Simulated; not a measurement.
**Energy of CsO along a strain of the cell**

System: CsO (Immm, 4 atoms in the cell).
Method: DFT LDA, scalar-relativistic, plane waves, PAW, no spin polarisation.

The 5 runs differ only in the geometry, by a strain of the cell at fixed fractional positions. Against run 3, the strain is εxx = η and εyy = η. The structure derives from an entry of the Crystallography Open Database.

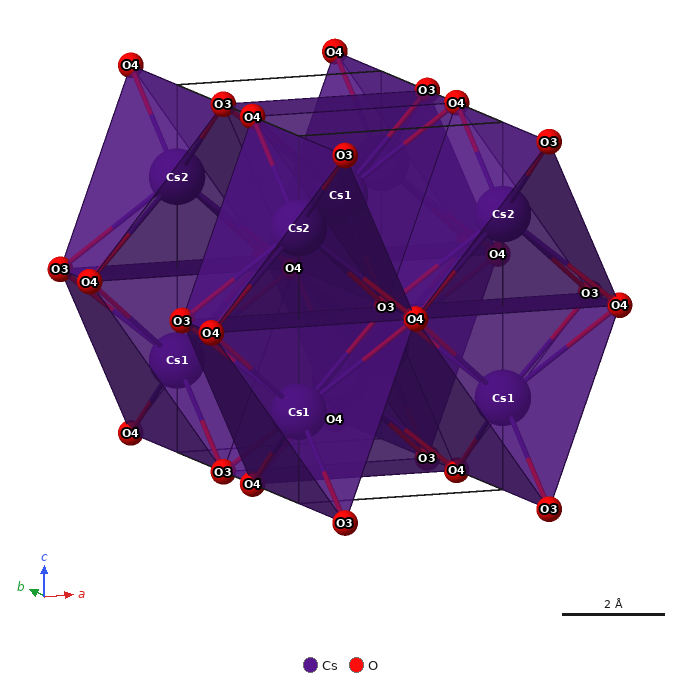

Figure 1. The structure of run 3 (polyhedral view of the cell 2 times as large as that of the calculation, set on its symmetry axes, seen slightly off an axis; polyhedra are completed across the faces of the cell; atoms are numbered from 1 in the order of the input). An atom can appear more than once, as a periodic image.

**Input of run 3**
```yaml
crystal:
  lattice:
    - [-2.161, 3.215, 3.6645375]
    - [2.161, -3.215, 3.6645375]
    - [2.161, 3.215, -3.6645375]
  atoms:
    - { symbol: Cs, position: [0.25, 0.25, 0.0] }
    - { symbol: Cs, position: [0.75, 0.75, 0.0] }
    - { symbol: O, position: [0.62, 0.0, 0.62] }
    - { symbol: O, position: [0.38, 0.0, 0.38] }
basis:
  ecutwfc: 420
kpoints:
  mp_grid: { grid: [8, 8, 8] }
hamiltonian:
  xc: lda
scf:
  occupations: { method: gaussian, width: 0.05 }
output:
  forces: true
  stress: true
  eigenvalues: true
```

Command:
```bash
dft run input.yaml --threads 1 --pin off --max-ram 2560MiB --backend cpu --events-out ev --progress --plain --runs-dir out
```

Lattice vectors (Å) and fractional positions of run 3:
```
  -2.161000    3.215000    3.664537
   2.161000   -3.215000    3.664537
   2.161000    3.215000   -3.664537
Cs  0.250000  0.250000  0.000000
Cs  0.750000  0.750000 -0.000000
O   0.620000 -0.000000  0.620000
O   0.380000 -0.000000  0.380000
```

Run 2 differs from it as follows:
```diff
-    - [-2.161, 3.215, 3.6645375]
-    - [2.161, -3.215, 3.6645375]
-    - [2.161, 3.215, -3.6645375]
+    - [-2.106975, 3.134625, 3.6645375]
+    - [2.106975, -3.134625, 3.6645375]
+    - [2.106975, 3.134625, -3.6645375]
```

**Results, with one run withheld**

```tsv
run	strain parameter η (%)	free energy per atom, from the lowest run given (meV)	pressure (GPa)	gap on the mesh (eV)
1	−5.0000	0.00	0.87	1.76
2	−2.5000	?	?	?
3	0.0000	25.23	−3.10	1.63
4	2.5000	62.75	−4.36	1.56
5	5.0000	112.60	−5.28	1.48
```

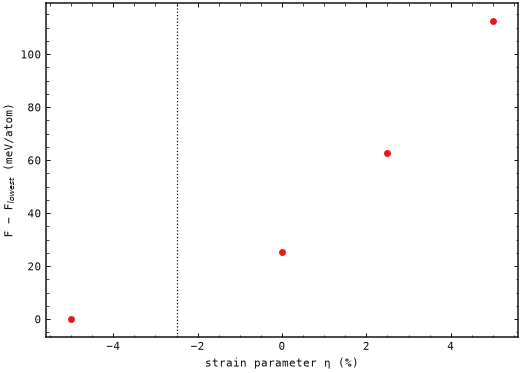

Figure 2. Free energy per atom of the runs given; the dotted line marks run 2.

Estimate the energy of run 2 from the others.

A quadratic polynomial in the coordinate, fitted to the 4 runs given, misses them by at most 0.93 meV per atom. With x = η − 0.6250, it reads F = 33.472 + 12.831 x + 1.2195 x² (meV per atom). At run 2 it gives 5.28 meV per atom, and the run itself gives 3.08. The fit has its minimum at η = −4.6358 %. The fit misses that run by 2.20 meV per atom. The gap on the mesh goes, without turning, from 1.76 eV in run 1 to 1.48 eV in run 5; run 2 has 1.71 eV. These are gaps of this functional on this mesh, which can miss the band edges; they aren't the measured gap.

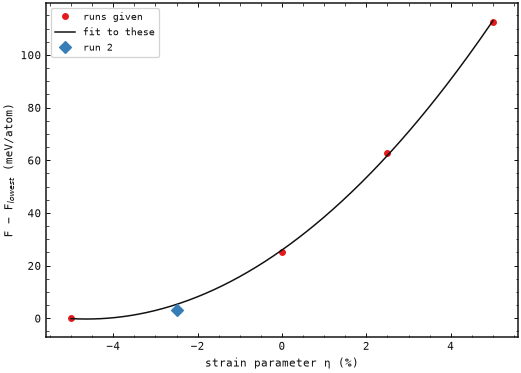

Figure 3. The fit and the withheld run.

**Output, shortened to warnings, some set-up lines, iterations and results (run 2)**
```
Basis set: ecut = 420 eV, 1905 PW (Γ)
Symmetry: 8 space group operations
k-points: 95 of 512
Initial density: superposition of atomic densities (neutral atoms: chi_scale 0, normalization atom), corrected by the library's trained network
[...]
SCF iter   1: F=—  HF=-12119.803791 eV  |F-HF|=—  |Δ(HF+E_count)|=         —  Δρ=1.51e-2  dr2=2.39e-1  ethr=1.77e-3  ⟨swp⟩=6.3  Hψ=10309  notcnv=0
SCF iter   2: F=—  HF=-12119.793337 eV  |F-HF|=—  |Δ(HF+E_count)|=   1.05e-2  Δρ=1.41e-2  dr2=1.80e-1  ethr=7.98e-4  ⟨swp⟩=3.0  Hψ=4351  notcnv=0
SCF iter   3: F=—  HF=-12119.747977 eV  |F-HF|=—  |Δ(HF+E_count)|=   4.54e-2  Δρ=1.89e-3  dr2=1.66e-3  ethr=6.00e-4  ⟨swp⟩=2.3  Hψ=3156  notcnv=0
SCF iter   4: F=—  HF=-12119.747709 eV  |F-HF|=—  |Δ(HF+E_count)|=   2.68e-4  Δρ=3.73e-4  dr2=1.20e-4  ethr=5.54e-6  ⟨swp⟩=2.1  Hψ=3537  notcnv=0
SCF iter   5: F=—  HF=-12119.747687 eV  |F-HF|=—  |Δ(HF+E_count)|=   2.19e-5  Δρ=5.80e-5  dr2=2.43e-6  ethr=3.99e-7  ⟨swp⟩=2.9  Hψ=3013  notcnv=0
SCF iter   6: F=—  HF=-12119.747686 eV  |F-HF|=—  |Δ(HF+E_count)|=   7.37e-7  Δρ=1.43e-5  dr2=2.15e-7  ethr=8.08e-9  ⟨swp⟩=2.6  Hψ=3002  notcnv=0
SCF iter   7: F=-12119.747686 eV  HF=-12119.747686 eV  |F-HF|=2.43e-9  |Δ(HF+E_count)|=   5.13e-8  Δρ=3.16e-6  dr2=5.12e-9  ethr=3.33e-10  ⟨swp⟩=4.8  Hψ=7600  notcnv=0
SCF 1 converged in 7 iterations: F = -12119.747686 eV  dr2 = 5.12e-9
SCF converged after 7 iterations
Free energy (F): -12119.747686 eV
Harris-Foulkes:  -12119.747686 eV  (|F-HF|=2.43e-9)
Internal energy: -12119.747686 eV  (E = F + TS)
E sigma→0 (E₀):  -12119.747686 eV
Fermi energy:    7.969567 eV
--- Per-component energies (eV) ---
  E_band       = -72.488482
  E_kinetic    = 633.455307
  E_local      = -1345.479165  (includes V_loc(G=0)·N_el)
  E_nonlocal   = 165.355724
  E_hartree    = 517.204754
  E_xc         = -492.836756
  E_vxc        = -442.599581  (∫ρ·V_xc dr)
  E_paw        = -10098.172899  (= ΣΔE_a)
  E_vpaw       = -117.632888  (= ΣTr[D̂ρ^β])
  E_aug_tail   = 0.004815  (compensation charges beyond the density's cutoff)
  E_ewald      = -1500.014422
  E_core_change = 0.734955  (= ΣΔE_core)
  E_smearing   = -0.000000  (= −TS)
  E_closure    = -0.000000  (closes the sum)
  Σ components = -12119.747686   (vs F -12119.747686, Δ=0.00e0)
--- Forces (eV/Å), atoms counted from 1 ---
  atom   1  Cs     0.00000000     0.00000000     0.11490668
  atom   2  Cs    -0.00000000     0.00000000    -0.11490668
  atom   3  O     -0.00000000    -0.82519876     0.00000000
  atom   4  O      0.00000000     0.82519876    -0.00000000
  max |Σ_I F_I| component: 3.47e-18 eV/Å
--- Stress (GPa, compression-positive) ---
       -0.829947      -0.000000      -0.000000
       -0.000000      -2.607609       0.000000
       -0.000000       0.000000      -0.756298
  P = ⅓ Tr σ = -1.3980 GPa (-13.980 kbar)
```

Timing: 5 timed runs behind this (LDA single point; inputs of 4 atoms) took 8.9 to 12 s of wall time each (median 9.9 s), on one thread of Arm Neoverse V2. The hosts were shared, and the program was a development build.
